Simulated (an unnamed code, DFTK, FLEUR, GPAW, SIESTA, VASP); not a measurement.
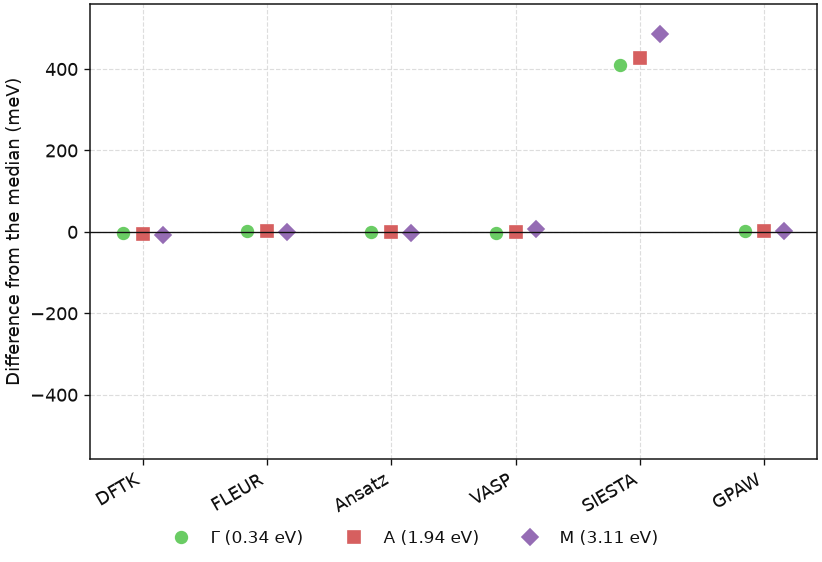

Lowest conduction level at each named k point, counted from the valence-band top at Γ, for wurtzite CuCl, space group P6_3mc, 4 atoms in the cell; a = 3.910 Å, c = 6.420 Å (hexagonal axes). Six programs ran PBEsol (no spin polarisation, no spin-orbit coupling) on the same cell and 8×8×4 k mesh. The plot shows each result less the median of the plane-wave and all-electron runs, which the legend gives. The cell is at −6 GPa in the unnamed code.

Question: How well do the programs agree?

Answer: The plane-wave and all-electron programs (unnamed code, GPAW, DFTK, VASP and FLEUR) agree within 17 meV at these points; their potentials differ as well, also in the shells treated as valence. SIESTA departs by up to +486 meV (at M).

```csv
program,kind,valence electrons,Γ (eV),A (eV),M (eV)
DFTK,plane waves,52,0.333,1.930,3.106
FLEUR,all-electron,–,0.340,1.938,3.114
unnamed code,plane waves,52,0.337,1.935,3.111
VASP,plane waves,36,0.335,1.936,3.122
SIESTA,local basis,52,0.746,2.362,3.600
GPAW,plane waves,36,0.340,1.938,3.116
```

Settings. dojo.nc.sr.pbesol.v0_4_1.standard.upf (PBEsol), 1252 eV cutoff, Fermi-Dirac smearing of 0.05 eV (DFTK 0.8.2). all-electron, Fermi-Dirac smearing of 0.05 eV (FLEUR MaX-R8.1 (later development tree)). Unnamed-code PAW, 420 eV cutoff, Fermi-Dirac smearing of 0.05 eV (unnamed code). VASP PAW PBE potentials, release 64 (Cu, Cl), 520 eV cutoff, Fermi-Dirac smearing of 0.05 eV (VASP). PseudoDojo 0.4 standard (PBEsol files), Fermi-Dirac smearing of 0.05 eV (SIESTA 5.4.2). PAW data sets generated in the run's folder for this functional, 600 eV cutoff, Fermi-Dirac smearing of 0.05 eV (GPAW).

LDA, GGA and most meta-GGA functionals understate gaps. The usual form of CuCl is zincblende. The unnamed code and VASP: the PAW data sets were made with another functional. SIESTA: the basis of atomic orbitals isn't converged, which shifts gaps and empty levels.

How long it took:

- unnamed code: 8.2 s of wall time on 1 thread of an Intel Xeon at 2.3 GHz, started by `dft run input.yaml --threads 1 --pin off --max-ram 3584MiB --backend cpu --events-out ev --progress --plain --runs-dir out`.
- GPAW: on 1 thread of an Arm Neoverse V2, started by `gpaw-setup -f PBEsol Cl Cu; OMP_NUM_THREADS=1 python run.py`.
- DFTK: on 1 thread of an Intel Xeon Platinum 8488C (Sapphire Rapids), started by `julia --threads=1 run.jl`.
- VASP: on 1 core of an Intel Xeon Platinum 8488C (Sapphire Rapids), started by `mpirun -np 1 vasp_std > vasp.out`.
- FLEUR: on 4 cores (one MPI rank each) of an Intel Xeon 6975P-C (Granite Rapids), started by `inpgen -f crystal.txt -profile fastHighL; mpirun -n 4 fleur_MPI -pe_per_kpt 1`.
- SIESTA: on 1 thread of an Intel Xeon Platinum 8488C (Sapphire Rapids), started by `siesta < CuCl.fdf > CuCl.out 2>&1`.

Each run was timed once on a host shared with other jobs, which can slow it. A run may also have computed things that aren't shown. The unnamed code was a development build.
